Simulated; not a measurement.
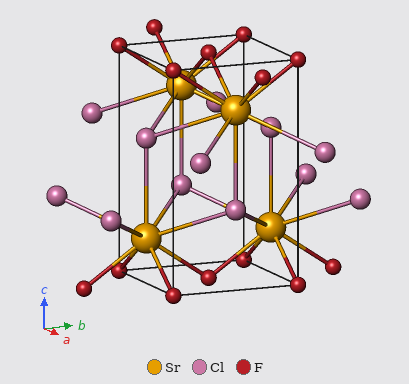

Ball-and-stick drawing of the structure, looking slightly off an axis. Atoms at the boundary of the simulation cell (the box) are drawn once for each face, edge or corner they touch. A few atoms beyond the faces are included.

```yaml
crystal:
  lattice:
    - [4.16648, 0.00000, 0.00000]
    - [0.00000, 4.16648, 0.00000]
    - [0.00000, 0.00000, 7.05354]
  atoms:
    - { symbol: Sr, position: [0.50000, 0.00000, 0.20016] }
    - { symbol: Sr, position: [0.00000, 0.50000, 0.79984] }
    - { symbol: Cl, position: [0.50000, 0.00000, 0.64380] }
    - { symbol: Cl, position: [0.00000, 0.50000, 0.35620] }
    - { symbol: F, position: [0.00000, 0.00000, 0.00000] }
    - { symbol: F, position: [0.50000, 0.50000, 0.00000] }
```

Method used: DFT PBE, scalar-relativistic, plane waves, PAW. It ran with a 420 eV plane-wave basis, the zone sampled with 6×6×4 points, Gaussian smearing of 0.02 eV, no spin polarisation.

Question: Give the Bader charge of each element.

Answer: Sr +1.66 e; Cl -0.81 e; F -0.85 e.

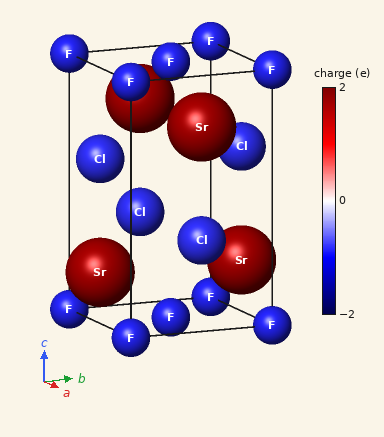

The atoms coloured by those charges.

The model was built from a structure as deposited in the Crystallography Open Database. Earlier steps of the study may have refined or changed the cell and positions. It was the input of a calculation with the program.

Time and hardware: a run of the PBE single point behind this (6 atoms in its input) took 48 s of wall time on one thread of Intel Xeon 6975P-C (Granite Rapids). The command was `dft run input.yaml --threads 1 --pin off --max-ram 2560MiB --backend cpu --events-out ev --progress --plain --runs-dir out`. The host was shared, so the time is rough. The program was a development build.
